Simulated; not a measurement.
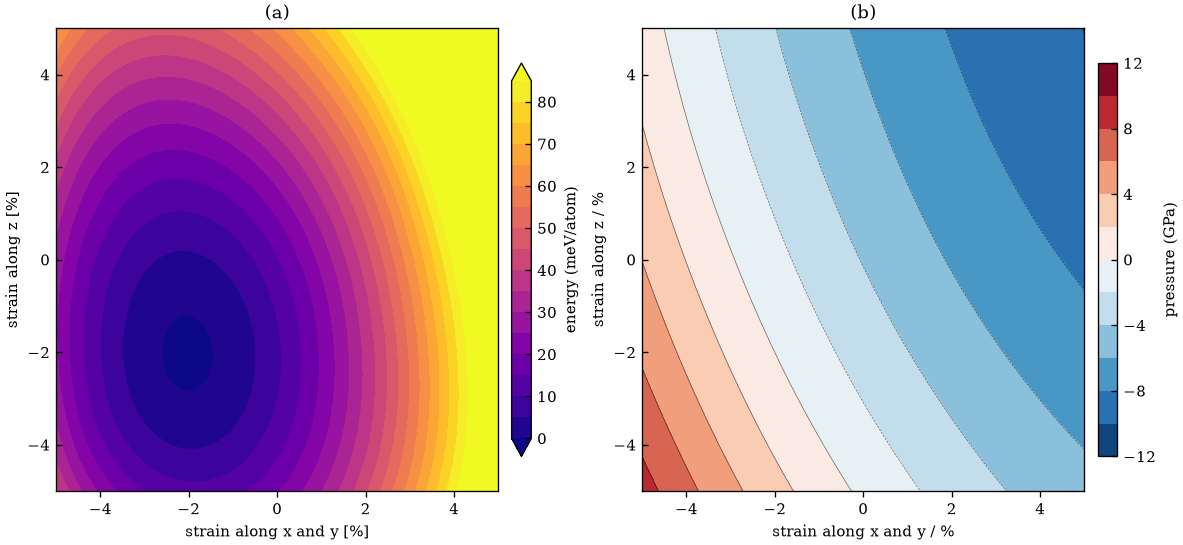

Ge (Cmmm, No. 65; 1 atom in the cell). The cell is strained homogeneously, by one strain along x and y and another along z, with fractional coordinates fixed (x along [1 0 0], z along [0 0 1] of the conventional cell). Coordinates scanned: (1) strain along x and y; (2) strain along z. The grid has 5 × 5 points. Energies are in meV/atom, from the lowest grid point. The reference cell is the one listed in the database, not relaxed at this level. These are results of an electronic-structure code, DFT PBEsol, scalar-relativistic, plane waves, PAW, not measurements. Settings: cutoff 420 eV, k-mesh 20×20×18 in the order of the run's cell vectors, gaussian smearing 0.15 eV, no spin polarisation.

Panel (a) is the energy; panel (b) is the computed pressure, in GPa.

Drawn: filled contours, one colour for all values above the top of the scale. Between grid points the surface is interpolated.

> How does the pressure vary over the map, and what is it at the lowest grid point?

It runs from −10.0 GPa at strain along x and y = 5.0 %, strain along z = 5.0 % to 8.9 GPa at strain along x and y = −5.0 %, strain along z = −5.0 %. At the lowest grid point, strain along x and y = −2.5 %, strain along z = −2.5 %, it is 1.2 GPa.

| strain along z ↓, strain along x and y → | −5.0 | −2.5 | 0.0 | 2.5 | 5.0 |
| --- | --- | --- | --- | --- | --- |
| 5.0 | 0.9 | −3.3 | −6.3 | −8.5 | −10.0 |
| 2.5 | 2.2 | −2.2 | −5.4 | −7.7 | −9.3 |
| 0.0 | 4.0 | −0.7 | −4.1 | −6.6 | −8.3 |
| −2.5 | 6.1 | 1.2 | −2.4 | −5.1 | −7.0 |
| −5.0 | 8.9 | 3.6 | −0.4 | −3.3 | −5.4 |
